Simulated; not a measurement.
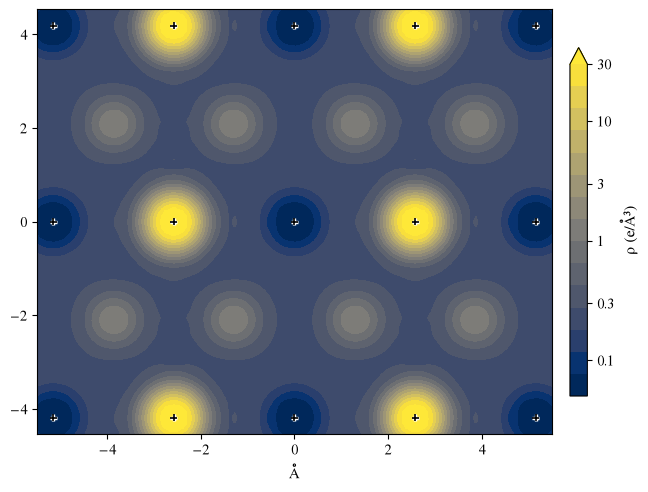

The valence charge density (pseudo) on a plane through atoms (crosses mark nuclei in the plane).

Level of theory: DFT r2SCAN, scalar-relativistic, plane waves, PAW.

Candidates:
A. AlCu3, a = 5.16 Å, b = 5.16 Å, c = 4.19 Å, α = 90.00°, β = 90.00°, γ = 120.00°. Space group P6₃/mmc; a cell that goes back to a database of computed crystals (as listed there, or changed since), not necessarily the ambient phase; computed without spin polarisation.
B. In2Ag, a = 6.87 Å, b = 6.87 Å, c = 5.60 Å, α = 90.00°, β = 90.00°, γ = 90.00°. Space group I4/mcm.
C. Co, a = 6.47 Å, b = 6.47 Å, c = 6.47 Å, α = 90.00°, β = 90.00°, γ = 90.00°. Space group Fd-3m; a cell that goes back to a database of computed crystals (as listed there, or changed since), not necessarily the ambient phase; spin-polarised.

### Which system is this?

Candidate A: AlCu3 on the (010) plane of the conventional cell, which holds Al and Cu. Al–Cu (2.58 Å): ρ is about 0.27 e/Å³ halfway.

Wall time of the runs, where recorded: r2SCAN single point (6 atoms), 74 s on one thread of Arm Neoverse V1; r2SCAN cell relaxation (8 atoms), 2 min on 2 threads of virtual AMD Turin (Zen 5). Each time covers all that its run computed. The hosts were shared, so the times are rough. The program was a development build.
